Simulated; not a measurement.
Consider CsPbI2Br.

```
CELL_PARAMETERS angstrom
6.27393 0.00000 0.00000
0.00000 6.27393 0.00000
0.00000 0.00000 6.22515
ATOMIC_POSITIONS crystal
Cs 0.50000 0.50000 0.50000
Pb 0.00000 0.00000 0.00000
I 0.00000 0.50000 0.00000
I 0.50000 0.00000 0.00000
Br 0.00000 0.00000 0.50000
```

Space group P4/mmm; a structure from a database of computed crystals, not necessarily the ambient phase; changed on purpose from its base cell (strained, and its atoms moved where the space group lets them).

Level of theory: DFT PBE, scalar-relativistic, plane waves, PAW.

**What can the converged valence pseudo-density and electron localisation function tell about the bonding?**

Pb–Br (3.11 Å): the density is about 0.18 e/Å³ at the midpoint; the ELF is about 0.20 at the midpoint.
Pb–I (3.14 Å): ρ is about 0.22 e/Å³ halfway; the ELF is about 0.30 at the midpoint.

**Does the calculation make it a metal, or give it a gap?**

It is gapped, with a Kohn–Sham gap of 1.4 eV at the computed k-points, an upper bound to the gap of this method.

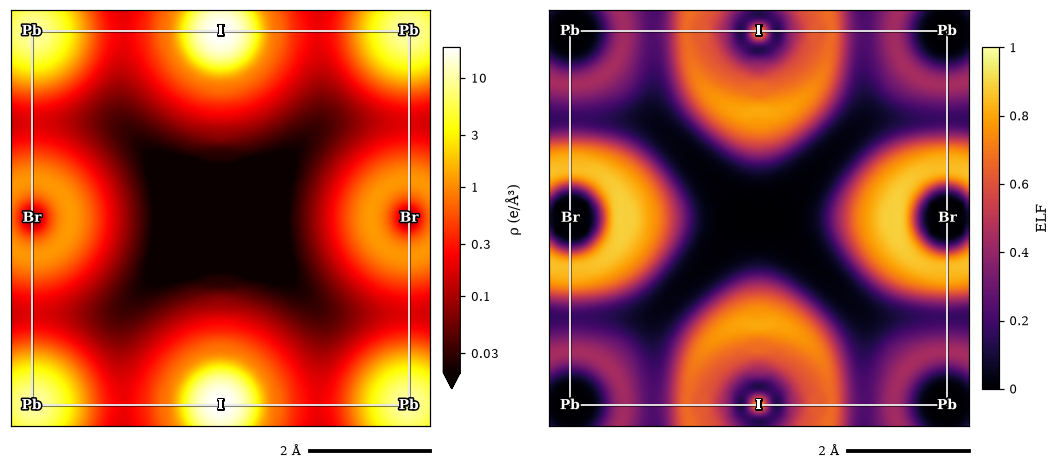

Computed valence pseudo-density and electron localisation function on the (010) plane of the conventional cell, in this order. 

Core electrons are frozen (PAW), and the valence fields are smoothed inside the atomic spheres.

Run time: the PBE single point behind this (5 atoms in its input) took 37 s of wall time on one thread (processor not recorded). Command: `dft run input.yaml --threads 1 --pin off --max-ram 1331MiB --backend cpu --events-out ev --progress --plain --runs-dir out`. The program was a development build.
